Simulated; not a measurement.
Input

```
crystal:
  lattice:
    - [-2.7228719436, 2.7228719436, 4.2484452433]
    - [2.7228719436, -2.7228719436, 4.2484452433]
    - [2.7228719436, 2.7228719436, -4.2484452433]
  atoms:
    - { symbol: S, position: [0.65798887, 0.625, 0.53298887] }
    - { symbol: S, position: [0.375, 0.90798887, 0.03298887] }
    - { symbol: S, position: [0.875, 0.34201113, 0.96701113] }
    - { symbol: S, position: [0.09201113, 0.125, 0.46701113] }
    - { symbol: Si, position: [0.0, 0.0, 0.0] }
    - { symbol: Si, position: [0.75, 0.25, 0.5] }
hamiltonian:
  xc: pbe
  pseudopotentials: { kind: paw }
kpoints:
  mp_grid: { grid: [7, 7, 7] }
scf:
  occupations: { method: fermi_dirac, width: 0.05 }
output:
  forces: true
  stress: true
  eigenvalues: true
  write_density: true
  write_potential: true
  elf: true
  volumetric_format: npy
```

Run with:

```sh
dft run input.yaml --threads 2 --pin off --max-ram 5120MiB --backend cpu --events-out ev --progress --plain --runs-dir out
```

Below, planes, directions and counts refer to the conventional cell (a = 5.45 Å, b = 5.45 Å, c = 8.50 Å, α = 90.00°, β = 90.00°, γ = 90.00°).

Space group I-42d; a structure from a database of computed crystals, not necessarily the ambient phase; not relaxed (largest force 1.0 eV/Å); computed pressure about 8 GPa in this cell.

Level of theory: Kohn-Sham DFT of a periodic cell, PBE, built-in PAW.

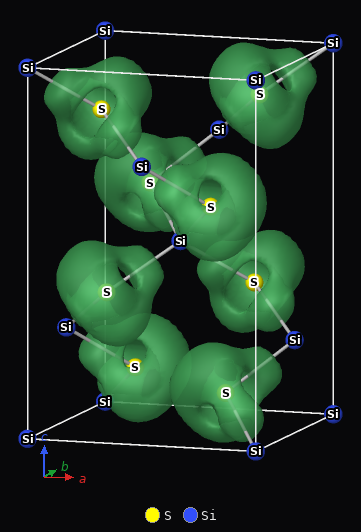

SiS₂. Isosurface of the electron localisation function at 0.8 (green), seen slightly off an axis. Core shells and regions of very low density are left out. Sticks mark near contacts.

Q: Describe the localisation domains.

A: The surface consists of eight regions on S in which the atom's valence shell and bonds are merged, counted in one cell of 12 atoms. Any copies at cell faces, edges or corners count once.

Values along the shortest contacts:
Si–S (2.09 Å): the ELF peaks at about 0.90 between the atoms (a shared electron pair).

Q: Metal or insulator at this level of theory?

A: It is gapped, with a Kohn–Sham gap of 3.1 eV on the k-point mesh, an upper bound to the gap of this method.

Cost: the PBE single point behind this (6 atoms in its input) took 7.4 s of wall time on 2 threads of Arm Neoverse V1, with a peak memory of 0.39 GiB. The host was shared, and the program was a development build.
